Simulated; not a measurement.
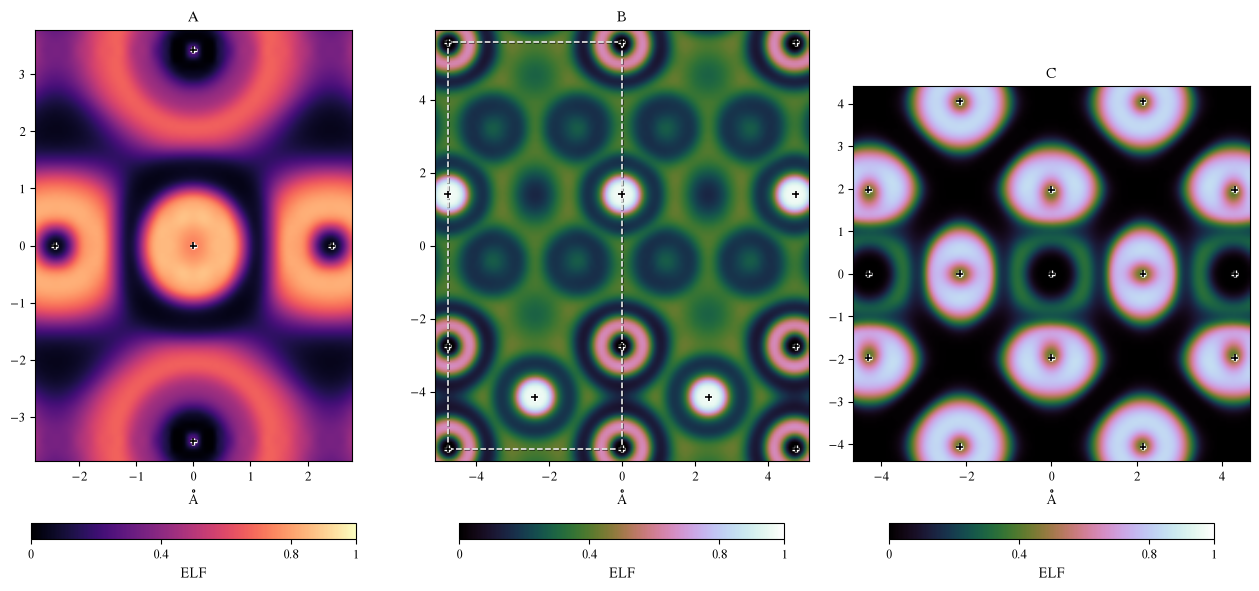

The ELF of 3 systems, each on a plane through atoms (crosses mark nuclei in the plane).

Method: DFT PBEsol, scalar-relativistic, plane waves, PAW.

System 1: PbF4, the (100) plane of the conventional cell. Space group I4/mmm; changed on purpose from its base cell (volume × 0.97, shape and atoms relaxed).

System 2: TiCo2, the (010) plane of the conventional cell. Space group R-3m; changed on purpose from its base cell (biaxial strain in the a-b plane, c and atoms relaxed: +3.0 %); computed pressure about −8 GPa in this cell; computed without spin polarisation.

```xyz
18
Lattice="3.3746 -3.3746 0.0000 0.0000 3.3746 3.3746 -6.4264 -6.4264 6.4264" Properties=species:S:1:pos:R:3 pbc="T T T"
Ti   -2.4030   -2.4030    2.4030
Ti    0.8640    0.8640    2.5106
Ti   -2.2954   -5.6700    5.6700
Ti   -4.0234   -4.0234    4.0234
Ti   -0.7564   -0.7564    4.1310
Ti   -3.9158   -7.2905    7.2904
Co   -1.5259   -4.9005    3.2132
Co    1.7411   -1.6335    3.3208
Co   -4.7929   -4.7929    6.4802
Co    1.7411   -3.3208    1.6335
Co   -1.5259   -3.2132    4.9005
Co   -4.7929   -3.1056    8.1675
Co    0.0000    0.0000    0.0000
Co    0.1076   -3.2670    3.2670
Co   -3.1594   -3.1594    6.5340
Co    0.0538   -1.6335    1.6335
Co   -3.2132   -1.5259    4.9005
Co   -3.1056   -4.7929    8.1675
```

System 3: Ca3GeN, the (110) plane of the conventional cell. Space group Pm-3m; changed on purpose from its base cell (volume × 1.06); computed pressure about −3 GPa in this cell; computed without spin polarisation.

> Which map belongs to which system?

Panel A is system 3, Ca3GeN: the plane holds Ca, Ge and N. Ca–N (2.42 Å): the ELF peaks at about 0.80 in the valence shell of N, 0.7 Å from its nucleus, and is about 0.15 at the midpoint: no localised pair shows between them. Panel B is system 2, TiCo2: the plane holds Ti and Co. Ti–Ti (2.81 Å): the ELF is about 0.15 at the midpoint (no localised pair shows between them). Panel C is system 1, PbF4: the plane holds Pb and F. Pb–F (1.97 Å): the ELF peaks at about 0.70 in the valence shell of F, 0.5 Å from its nucleus, and drops to about 0.25 between the two atoms (no localised pair shows between them).

Wall times: PBEsol single point (5 atoms), 8.4 s on one thread of Arm Neoverse V2; PBEsol fixed-volume relaxation (5 atoms), 1.7 min on one thread of Arm Neoverse V1; PBEsol cell relaxation (6 atoms), 2.3 min on one thread of Arm Neoverse V2. Launch command: `dft run input.yaml --threads 1 --pin off --max-ram 2560MiB --backend cpu --events-out ev --progress --plain --runs-dir out`. This isn't a like-for-like benchmark. The hosts were shared, so the times are rough. The program was a development build.
